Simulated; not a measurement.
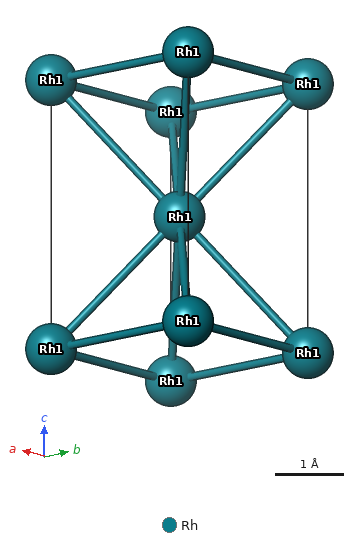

Fig. 1: The input geometry of run A (ball-and-stick view of the cell 2 times as large as that of the calculation, set on its symmetry axes, seen at an oblique angle; atoms are numbered from 1 in the order of the input). Near neighbours in the crystal (not all of them lie inside the picture): Rh has 12 Rh at 2.71 to 2.81 Å.

## Two runs on Rh

System: Rh (I4/mmm, 1 atom in the cell).
Method of run A: DFT PBE, scalar-relativistic, plane waves, PAW, no spin polarisation.

The structure derives from an entry of the Crystallography Open Database. Text and figures count atoms from 1; the logs count them from 0 in places.

**Input, run A**
```yaml
crystal:
  lattice:
    - [0.0, 2.0585878174, 1.9149654115]
    - [1.9149654115, 0.0, 1.9149654115]
    - [1.9149654115, 2.0585878174, 0.0]
  atoms:
    - { symbol: Rh, position: [0.0, 0.0, 0.0] }
basis:
  ecutwfc: 420
kpoints:
  mp_grid: { grid: [26, 26, 26] }
hamiltonian:
  xc: pbe
scf:
  occupations: { method: gaussian, width: 0.15 }
output:
  forces: true
  stress: true
  eigenvalues: true
```

Launched with:
```bash
dft run input.yaml --threads 1 --pin off --max-ram 2560MiB --backend cpu --events-out ev --progress --plain --runs-dir out
```

Hardware: 1 thread of Arm Neoverse V1, 24 GiB of memory available, shared host.

**Output, shortened to warnings, some set-up lines, iterations and results (run A)**
```
Basis set: ecut = 420 eV, 299 PW (Γ), exchange–correlation on 40×40×40 points (8 copies of the dense FFT grid, shifted against one another)
Symmetry: 16 space group operations
k-points: 1330 of 17576
Initial density: superposition of atomic densities (neutral atoms: chi_scale 0, normalization atom), corrected by the library's trained network
[...]
SCF iter   1: F=—  HF=-6402.811318 eV  |F-HF|=—  |Δ(HF+E_count)|=         —  Δρ=3.65e-3  dr2=2.72e-4  ethr=1.77e-3  ⟨swp⟩=4.7  Hψ=93693  notcnv=0
SCF iter   2: F=—  HF=-6402.811291 eV  |F-HF|=—  |Δ(HF+E_count)|=   2.74e-5  Δρ=1.93e-3  dr2=8.01e-5  ethr=1.60e-6  ⟨swp⟩=2.8  Hψ=40284  notcnv=0
SCF iter   3: F=—  HF=-6402.811297 eV  |F-HF|=—  |Δ(HF+E_count)|=   5.98e-6  Δρ=4.39e-4  dr2=2.77e-5  ethr=4.71e-7  ⟨swp⟩=2.0  Hψ=23346  notcnv=0
SCF iter   4: F=—  HF=-6402.811290 eV  |F-HF|=—  |Δ(HF+E_count)|=   6.68e-6  Δρ=1.02e-4  dr2=5.01e-7  ethr=1.63e-7  ⟨swp⟩=2.3  Hψ=23617  notcnv=0
SCF iter   5: F=-6402.811290 eV  HF=-6402.811290 eV  |F-HF|=3.35e-8  |Δ(HF+E_count)|=   2.54e-7  Δρ=2.52e-5  dr2=4.41e-8  ethr=2.94e-9  ⟨swp⟩=2.5  Hψ=27232  notcnv=0
SCF iter   6: F=-6402.811290 eV  HF=-6402.811290 eV  |F-HF|=4.41e-9  |Δ(HF+E_count)|=   1.72e-8  Δρ=7.99e-6  dr2=7.35e-9  ethr=2.59e-10  ⟨swp⟩=2.7  Hψ=53555  notcnv=0
SCF 1 converged in 6 iterations: F = -6402.811290 eV  dr2 = 7.35e-9
SCF converged after 6 iterations
Free energy (F): -6402.811290 eV
Harris-Foulkes:  -6402.811290 eV  (|F-HF|=4.41e-9)
Internal energy: -6402.793398 eV  (E = F + TS)
E sigma→0 (E₀):  -6402.802344 eV
Entropy (-TS):   -0.017892 eV (-17.892 meV/atom)
Fermi energy:    19.820099 eV
--- Per-component energies (eV) ---
  E_band       = -123.030062
  E_kinetic    = 570.723794
  E_local      = -1678.305739  (includes V_loc(G=0)·N_el)
  E_nonlocal   = 354.818445
  E_hartree    = 588.962706
  E_xc         = -220.831218
  E_vxc        = -277.103831  (∫ρ·V_xc dr)
  E_paw        = -3586.889109  (= ΣΔE_a)
  E_vpaw       = -271.092344  (= ΣTr[D̂ρ^β])
  E_aug_tail   = 0.000886  (compensation charges beyond the density's cutoff)
  E_ewald      = -2431.273162
  E_smearing   = -0.017892  (= −TS)
  E_closure    = 0.000000  (closes the sum)
  Σ components = -6402.811290   (vs F -6402.811290, Δ=0.00e0)
--- Forces (eV/Å), atoms counted from 1 ---
  atom   1  Rh     0.00000000    -0.00000000    -0.00000000
  max |Σ_I F_I| component: 9.86e-32 eV/Å
--- Stress (GPa, compression-positive) ---
       -9.987554       0.000000      -0.000000
        0.000000     -23.716317      -0.000000
       -0.000000      -0.000000      -9.987554
  P = ⅓ Tr σ = -14.5638 GPa (-145.638 kbar)
```

The input of run B differs as follows (lines with − go, lines with + come):
```diff
+  max_iter: 60
+magnetization:
+  spin_polarized: true
+  initial_magnetization: 7
```

Predict how the results change.

The energy is the same within 0.01 meV per atom. With spin allowed, the absolute moment of the cell comes to 0.00 μB. The SCF takes 12 iterations against 6. On the same kind of shared host run B took about 3.9 times as long. The two runs start from different initial densities, which also moves the count.

**Output, shortened to warnings, some set-up lines, iterations and results (run B)**
```
Warning: where an SCF of this run starts from atoms to list the orders of its open shells, Rh (site 0, from 0) starts with 2.00 μB on its 4d shell and 1.00 μB on its 5s shell, in the place of the 7.00 μB that the deck gives it: its open shells can hold no more by Hund's first rule. To start from spheres of the given moment, type scf.initial_density.shell_occupations: []
WARN: the starting moments were not kept: the SCF closed with an absolute magnetisation of 3.0e-7 μB, where they sum to 7 μB in size (1 site). That is at most 0.1 of that sum. Measured as dr2_m measures the in/out step, that magnetisation stands 5.8e-14 eV from none, at or under the dr2_threshold of 1.0e-7 eV: it is no larger than a step whose dr2_m would equal this threshold. The system may hold …
Basis set: ecut = 420 eV, 299 PW (Γ), exchange–correlation on 40×40×40 points (8 copies of the dense FFT grid, shifted against one another)
Symmetry: 16 space group operations
k-points: 1330 of 17576
Initial density: superposition of atomic densities (chi_scale 0.1, normalization cell)
[...]
SCF iter   1: F=—  HF=-6371.416180 eV  |F-HF|=—  |Δ(HF+E_count)|=         —  Δρ=2.55e-1 (↑1.53e-1 ↓2.55e-1)  dr2=4.78e0  dr2_m=5.10e0  M=7.000 μB ∫|m|=7.000 μB  β_m=0.30  …
SCF iter   2: F=—  HF=-6401.881403 eV  |F-HF|=—  |Δ(HF+E_count)|=         —  Δρ=1.55e-1 (↑1.55e-1 ↓1.28e-1)  dr2=3.08e-1  dr2_m=2.72e0  M=1.007 μB ∫|m|=1.007 μB  β_m=0.30  …
SCF iter   3: F=—  HF=-6402.212970 eV  |F-HF|=—  |Δ(HF+E_count)|=   3.32e-1  Δρ=1.10e-1 (↑1.10e-1 ↓1.05e-1)  dr2=2.78e-2  dr2_m=1.58e0  M=0.802 μB ∫|m|=0.802 μB  β_m=0.65  …
SCF iter   4: F=—  HF=-6402.945314 eV  |F-HF|=—  |Δ(HF+E_count)|=   7.32e-1  Δρ=4.68e-2 (↑4.68e-2 ↓1.87e-2)  dr2=2.96e-1  dr2_m=9.83e-2  M=0.129 μB ∫|m|=0.129 μB  β_m=0.57  …
SCF iter   5: F=—  HF=-6402.810725 eV  |F-HF|=—  |Δ(HF+E_count)|=   1.35e-1  Δρ=5.76e-3 (↑3.61e-3 ↓5.76e-3)  dr2=2.56e-3  dr2_m=2.53e-3  M=-0.004 μB ∫|m|=0.024 μB  β_m=0.78  …
SCF iter   6: F=—  HF=-6402.810936 eV  |F-HF|=—  |Δ(HF+E_count)|=   2.11e-4  Δρ=1.68e-3 (↑1.68e-3 ↓1.53e-3)  dr2=4.17e-4  dr2_m=2.34e-4  M=-0.005 μB ∫|m|=0.009 μB  β_m=0.87  …
SCF iter   7: F=—  HF=-6402.811277 eV  |F-HF|=—  |Δ(HF+E_count)|=   3.41e-4  Δρ=7.10e-4 (↑7.10e-4 ↓4.04e-4)  dr2=7.71e-5  dr2_m=2.36e-5  M=0.000 μB ∫|m|=0.004 μB  β_m=0.93  …
SCF iter   8: F=—  HF=-6402.811289 eV  |F-HF|=—  |Δ(HF+E_count)|=   1.23e-5  Δρ=1.46e-4 (↑1.46e-4 ↓5.68e-5)  dr2=2.21e-6  dr2_m=1.08e-6  M=0.000 μB ∫|m|=0.001 μB  β_m=0.95  …
SCF iter   9: F=—  HF=-6402.811290 eV  |F-HF|=—  |Δ(HF+E_count)|=   2.57e-7  Δρ=1.21e-5 (↑1.21e-5 ↓7.23e-6)  dr2=1.06e-8  dr2_m=8.14e-9  M=0.000 μB ∫|m|=0.000 μB  β_m=0.90  …
SCF iter  10: F=—  HF=-6402.811290 eV  |F-HF|=—  |Δ(HF+E_count)|=   1.03e-8  Δρ=2.31e-6 (↑1.56e-6 ↓2.31e-6)  dr2=1.24e-10  dr2_m=4.05e-10  M=0.000 μB ∫|m|=0.000 μB  β_m=0.95  …
SCF iter  11: F=—  HF=-6402.811290 eV  |F-HF|=—  |Δ(HF+E_count)|=  7.59e-10  Δρ=5.66e-7 (↑4.18e-7 ↓5.66e-7)  dr2=7.05e-12  dr2_m=2.87e-11  M=0.000 μB ∫|m|=0.000 μB  β_m=0.93  …
SCF iter  12: F=-6402.811290 eV  HF=-6402.811290 eV  |F-HF|=0.00e0  |Δ(HF+E_count)|=  6.37e-12  Δρ=8.03e-8 (↑3.20e-8 ↓8.03e-8)  dr2=2.81e-13  dr2_m=2.04e-13  M=-0.000 μB …
SCF 1 converged in 12 iterations: F = -6402.811290 eV  dr2 = 2.81e-13
WARN: the starting moments were not kept: the SCF closed with an absolute magnetisation of 3.0e-7 μB, where they sum to 7 μB in size (1 site). That is at most 0.1 of that sum. Measured as dr2_m measures the in/out step, that magnetisation stands 5.8e-14 eV from none, at or under the dr2_threshold …
SCF converged after 12 iterations
Magnetization: -0.0000 μB (8.5000 up, 8.5000 down)
Absolute magnetization: 0.0000 μB (∫|ρ↑−ρ↓|, with the PAW one-centre terms)
Spin contamination: 0.0000 ħ² per cell (⟨S²⟩ above its minimum at these occupations)
Per-site moments (μB) at R_I (Å): [(-6.087657617814447e-8, 1.1171201482727036)]
Free energy (F): -6402.811290 eV
Harris-Foulkes:  -6402.811290 eV  (|F-HF|=0.00e0)
Internal energy: -6402.793398 eV  (E = F + TS)
E sigma→0 (E₀):  -6402.802344 eV
Entropy (-TS):   -0.017892 eV (-17.892 meV/atom)
Fermi energy:    19.820025 eV
--- Per-component energies (eV) ---
  E_band       = -123.031335
  E_kinetic    = 570.724255
  E_local      = -1678.308958  (includes V_loc(G=0)·N_el)
  E_nonlocal   = 354.819631
  E_hartree    = 588.964779
  E_xc         = -220.831183
  E_vxc        = -277.103780  (∫ρ·V_xc dr)
  E_paw        = -3586.889645  (= ΣΔE_a)
  E_vpaw       = -271.092913  (= ΣTr[D̂ρ^β])
[...]
```

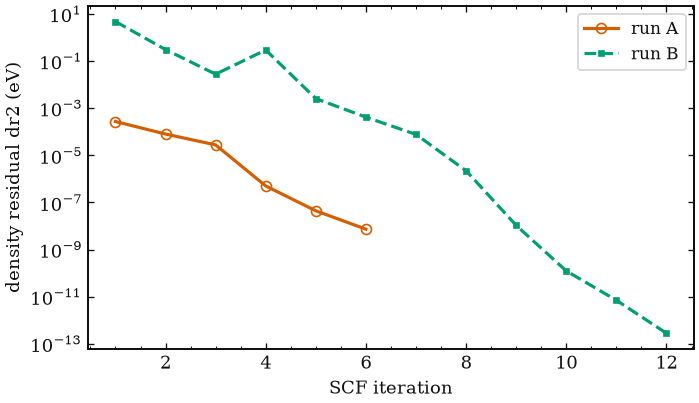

Fig. 2: Convergence of the two runs: density residual dr2 against the SCF iteration. Run A takes 6 iterations in all, and run B takes 12.

**The two runs side by side**

```csv
quantity,run A,run B
outcome,converged,converged
free energy per atom (eV),−6402.8113,−6402.8113
"energy per atom, smearing taken to zero (eV)",−6402.8023,−6402.8023
gap on the mesh (eV),0.00,0.00
pressure (GPa),−14.56,−14.56
largest force (eV/Å),0.000,0.000
SCF iterations,6,12
irreducible k-points,1330,1330
plane waves at Γ,299,299
net moment of the cell (μB),–,0.00
absolute moment of the cell (μB),–,0.00
wall time (shared host),15 s,58 s
```

For run B: A setting was made wrong on purpose: a spin that needn't suit the system (`magnetization`). It hardly changed the energy here: the run converged to that of the sound run within 1 meV per atom. Warnings: starting moments were lost or changed.
